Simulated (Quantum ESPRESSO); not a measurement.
## YSn3: 7 runs along one coordinate

System: YSn3 (4 atoms in the cell).
Method: Kohn-Sham DFT of a periodic cell, PBE with D3(BJ), PseudoDojo 0.4.1 SR PBE standard, no spin polarisation (Quantum ESPRESSO 7.5).

The 7 runs differ only in the geometry, by an even scaling of the cell at fixed fractional positions. The structure derives from a Materials Project entry.

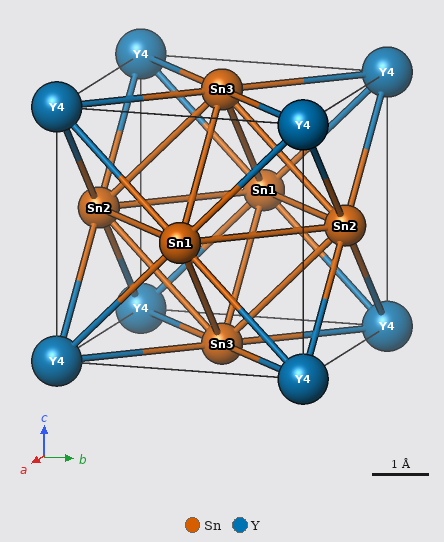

Figure 1. The structure of run 4 (ball-and-stick view of the cell of the calculation, seen slightly off an axis; atoms are numbered from 1 in the order of the input). An atom can appear more than once, as a periodic image.

**Input of run 4**
```
&CONTROL
  calculation = 'scf'
  prefix = 'pwscf'
  outdir = './tmp'
  pseudo_dir = './pseudo'
  tprnfor = .true.
  tstress = .true.
  disk_io = 'nowf'
/
&SYSTEM
  ibrav = 0
  nat = 4
  ntyp = 2
  ecutwfc = 72
  nbnd = 36
  occupations = 'smearing'
  smearing = 'fd'
  degauss = 0.00367493
  vdw_corr = 'grimme-d3'
  dftd3_version = 4
/
&ELECTRONS
  conv_thr = 8d-10
  electron_maxstep = 120
  mixing_beta = 0.5
/
ATOMIC_SPECIES
Sn   118.7100 Sn.upf
Y     88.9058 Y.upf
CELL_PARAMETERS angstrom
   4.7003297500    0.0000000000    0.0000000000
   0.0000000000    4.7003297500    0.0000000000
   0.0000000000    0.0000000000    4.7003297500
ATOMIC_POSITIONS crystal
Sn     0.0000000000    0.5000000000    0.5000000000
Sn     0.5000000000    0.0000000000    0.5000000000
Sn     0.5000000000    0.5000000000    0.0000000000
Y      0.0000000000    0.0000000000    0.0000000000
K_POINTS automatic
6 6 6 0 0 0
```

Command:
```bash
OMP_NUM_THREADS=1 pw.x -in pw.in > pw.out
```

Run 3 differs from it as follows:
```diff
-   4.7003297500    0.0000000000    0.0000000000
-   0.0000000000    4.7003297500    0.0000000000
-   0.0000000000    0.0000000000    4.7003297500
+   4.6687829622    0.0000000000    0.0000000000
+   0.0000000000    4.6687829622    0.0000000000
+   0.0000000000    0.0000000000    4.6687829622
```

**Results, with one run withheld**

| run | volume per atom (Å³) | free energy per atom, from the lowest run given (meV) | pressure (GPa) |
| --- | --- | --- | --- |
| 1 | 24.404 | 7.38 | 2.89 |
| 2 | 24.923 | 0.44 | 1.37 |
| 3 | 25.442 | ? | ? |
| 4 | 25.961 | 0.00 | −1.17 |
| 5 | 26.480 | 5.50 | −2.25 |
| 6 | 27.000 | 14.30 | −3.22 |
| 7 | 27.519 | 26.10 | −4.09 |

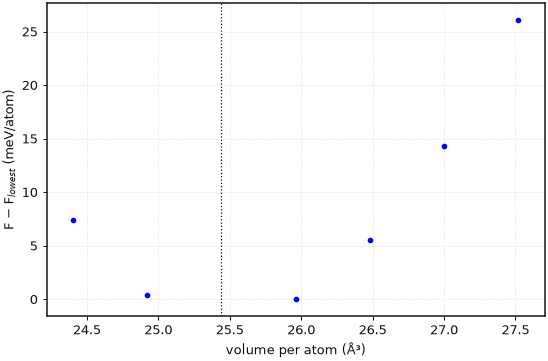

Figure 2. Free energy per atom of the runs given; the dotted line marks run 3.

What should run 3 give?

A cubic polynomial in V^(−2/3) (the Birch–Murnaghan form), fitted to the 6 runs given, misses them by at most 0.02 meV per atom. With x = V^(−2/3) − 0.11392 Å⁻², it reads F = 0.33204 − 2683.3 x + 8.2333e+05 x² + 1.8177e+06 x³ (meV per atom). At run 3 it gives −1.84 meV per atom, and the run itself gives −1.84. The slope of the fit gives a pressure −dF/dV of 0.05 GPa there, and the run prints 0.02 GPa. The fit has its minimum at 25.462 Å³ per atom, where V d²F/dV² gives 62.1 GPa: the bulk modulus at this level, since symmetry fixes the shape and the positions.

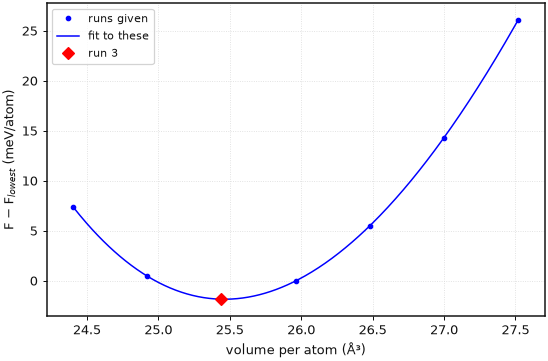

Figure 3. The fit and the withheld run.

**Some lines of the output (run 3)**
```
[...]
     unit-cell volume          =     686.7642 (a.u.)^3
     number of k points=    20  Fermi-Dirac smearing, width (Ry)=  0.0037
     total energy              =    -554.68008925 Ry
     total energy              =    -554.68342133 Ry
     total energy              =    -554.68398470 Ry
     total energy              =    -554.68411532 Ry
     total energy              =    -554.68412194 Ry
     total energy              =    -554.68412238 Ry
     total energy              =    -554.68412245 Ry
     the Fermi energy is    12.6095 ev
!    total energy              =    -554.68412246 Ry
     The total energy is F=E-TS. E is the sum of the following terms:
     Computing stress (Cartesian axis) and pressure
          total   stress  (Ry/bohr**3)                   (kbar)     P=        0.22
```

Timing: 7 timed runs behind this (PBE+D3(BJ) single point; inputs of 4 atoms) took 42 to 49 s of wall time each (median 44 s), on one thread of Intel Xeon Platinum 8581C (Emerald Rapids). The hosts were shared, so the times are rough.
